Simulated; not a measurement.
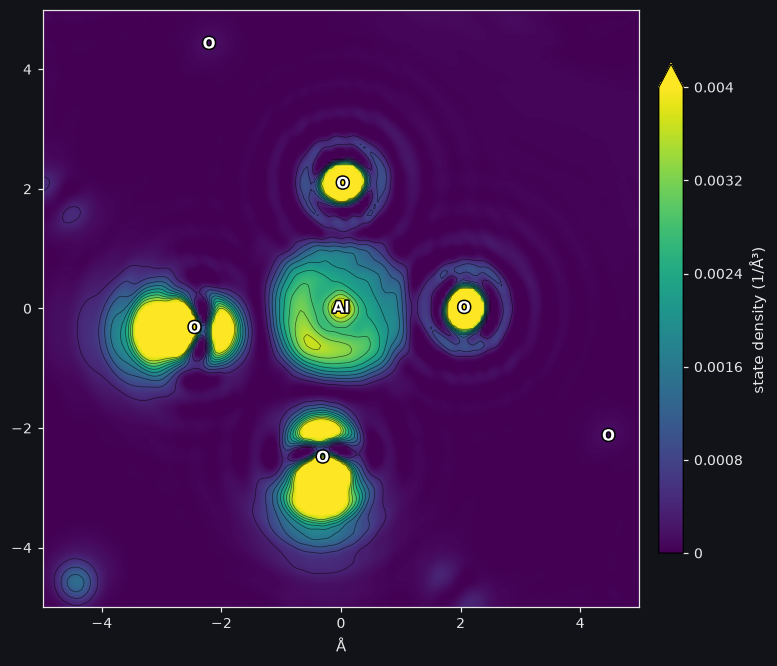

Interstitial Al in Al2O3 (60-site supercell, relaxed). Density of the Kohn–Sham states between −0.36 and −0.23 eV from the Fermi level (set midway between the highest filled and lowest empty level), scaled to one electron: a map on a plane through the defect site (centre) and two of its neighbours; periodic copies of the defect may show near the edges.

Host space group Pnnm; k mesh 2×2×1, Gaussian smearing of 0.05 eV; spin-polarised. The whole host distorts in the relaxation (its database cell isn't a minimum at this level), so more than the defect changes. The host cell comes from a database of computed structures, not from a measurement. Periodic copies of the defect are only 9.4 Å apart, so its states may overlap. The defect started at one place with small seeded moments; other sites and spin states weren't tried.

These are results of DFT PBE, scalar-relativistic, plane waves, PAW, not measurements.

Core electrons are frozen (PAW), so the fields are smoothed inside the atomic spheres.

> Describe this state.

The state is localised: about 90 % of it stands above the even share that like atoms far from the site hold, and about 50 % lies on the five atoms within 2.6 Å of the site, out of 61. The largest shares are on the Al atom at the site (30 %), two O atoms 3.5 Å from the site (15 % together), one O atom 3.0 Å from the site (under 10 %) and two O atoms 3.3 Å from the site (10 % together).
- Shares are sums over atomic cells sized by the Bader volumes.
- Projected on a minimal set of atomic orbitals, a measure other than the cells, its character is Al 3p (65 %) and O 2p (20 %).
- The window holds 1 spin-orbital, filled, all of one spin.
- The perfect supercell's gap on this k mesh is 3.5 eV (semilocal functionals narrow gaps, and a coarse mesh can miss the band edges).

Run times: 17 s (state densities), 6.3 s (perfect supercell) and 3.1 min (neutral defect), on 4 threads of AMD EPYC 9R14 (Zen 4), with other jobs on the host.
